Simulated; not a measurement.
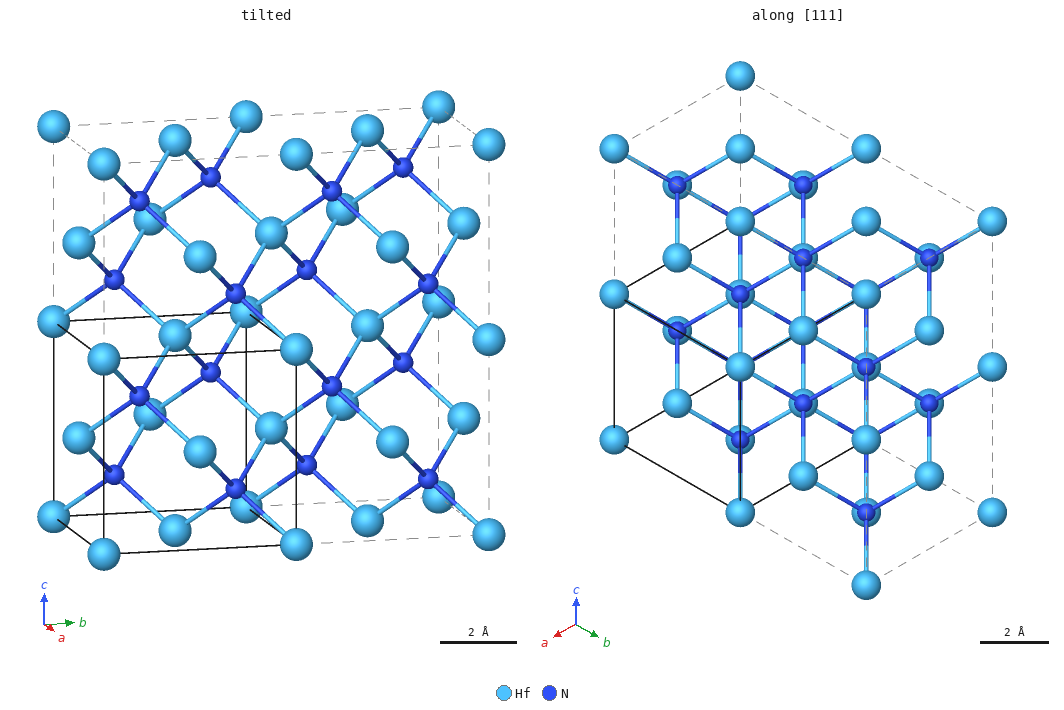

Crystal structure, ball-and-stick style, seen slightly off an axis and along [111]. The structure is repeated 1×2×2 times; solid lines mark one conventional unit cell. Cell: a = 5.302 Å, b = 5.302 Å, c = 5.302 Å, α = 90.00°, β = 90.00°, γ = 90.00°.

What can be read from this drawing?

- Chemical formula HfN.
- Space group: F-43m (No. 216). Lattice: face-centred cubic.
- Its structure type: zinc blende (sphalerite type).
- The cell has 8 atoms, namely 4 Hf, 4 N.
- About every Hf there are four N in a tetrahedral arrangement at about 2.3 Å. The N atoms are each bonded to four Hf in a tetrahedral arrangement at about 2.3 Å. Some metal-metal contacts may not be counted.
- The bonds build a three-dimensional framework.

The initial geometry was a structure listed in the Materials Project. The cell was then strained or its atoms displaced on purpose. It was run through an electronic-structure code as a DFT input.

At this level of theory the run's own cell isn't at rest (stretched, at -30 GPa), so its distances can differ from those at equilibrium, the more so the softer the solid.

The r2SCAN single point behind this (2 atoms in its input) took 35 s (wall time) on one thread of Intel Xeon at 2.5 GHz (Skylake/Cascade Lake), with a peak memory of 0.56 GiB. Command: `dft run input.yaml --threads 1 --pin off --max-ram 2560MiB --backend cpu --events-out ev --progress --plain --runs-dir out`. The host was shared, and the program was a development build.
